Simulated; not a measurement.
Input structure:

```
CELL_PARAMETERS angstrom
4.22235 0.00000 0.00000
0.00000 4.22235 0.00000
0.00000 0.00000 4.22235
ATOMIC_POSITIONS crystal
Cu 0.25000 0.25000 0.25000
Cu 0.25000 0.75000 0.75000
Cu 0.75000 0.75000 0.25000
Cu 0.75000 0.25000 0.75000
O 0.00000 0.00000 0.00000
O 0.50000 0.50000 0.50000
```

Summarise the structure in words.

Its composition is Cu2O. The structure has Pn-3m (No. 224) symmetry and a primitive cubic lattice. Type of structure: cuprite (Cu₂O) type. Content of the cell: 4 Cu, 2 O (Z = 2). Each Cu has two O in a linear arrangement at 1.83 Å. O bonds to four Cu in a tetrahedral arrangement at 1.83 Å. The bonds build a three-dimensional framework.

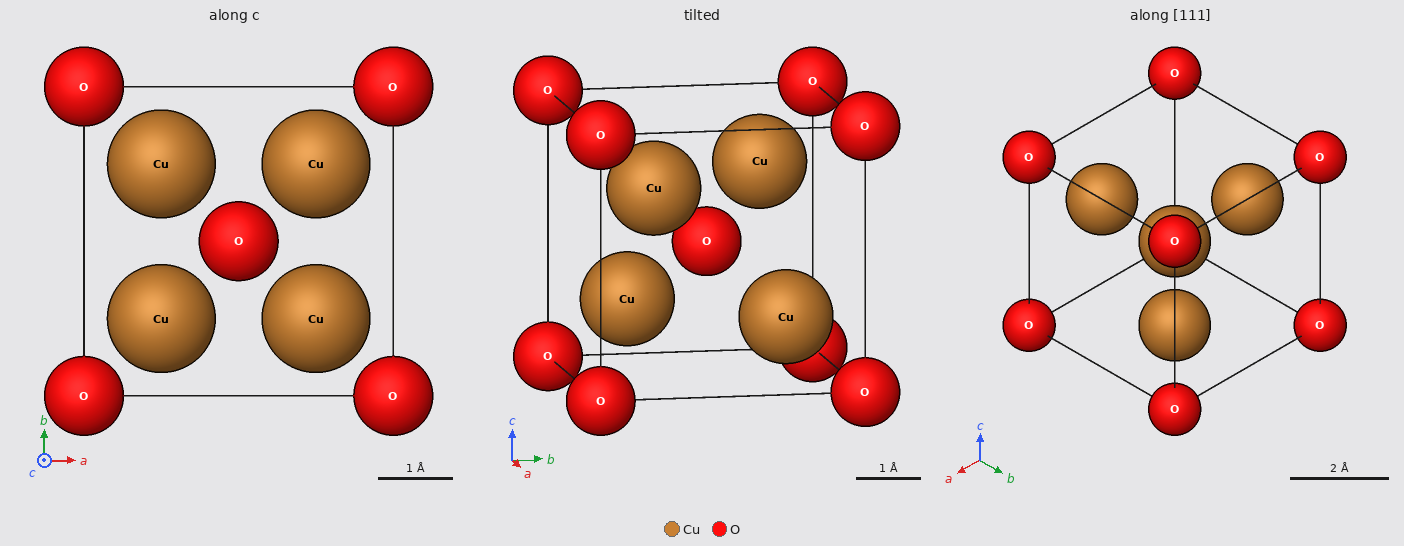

Structure drawing (spheres-only), viewed along the c axis, slightly off an axis and along [111]. The parallelepiped is the conventional unit cell. Colours: copper orange, oxygen red.

Provenance: a structure as deposited in the Crystallography Open Database. Earlier steps of the study may have refined or changed the cell and positions. An electronic-structure calculation with the program was run on it.

Run time: a run of the PBEsol single point behind this (6 atoms in its input) took 10 s of wall time on one thread of Arm Neoverse V1, with a peak memory of 0.38 GiB. Launch command: `dft run input.yaml --threads 1 --pin off --max-ram 2560MiB --backend cpu --events-out ev --progress --plain --runs-dir out`. The host was shared with other jobs. The program was a development build.
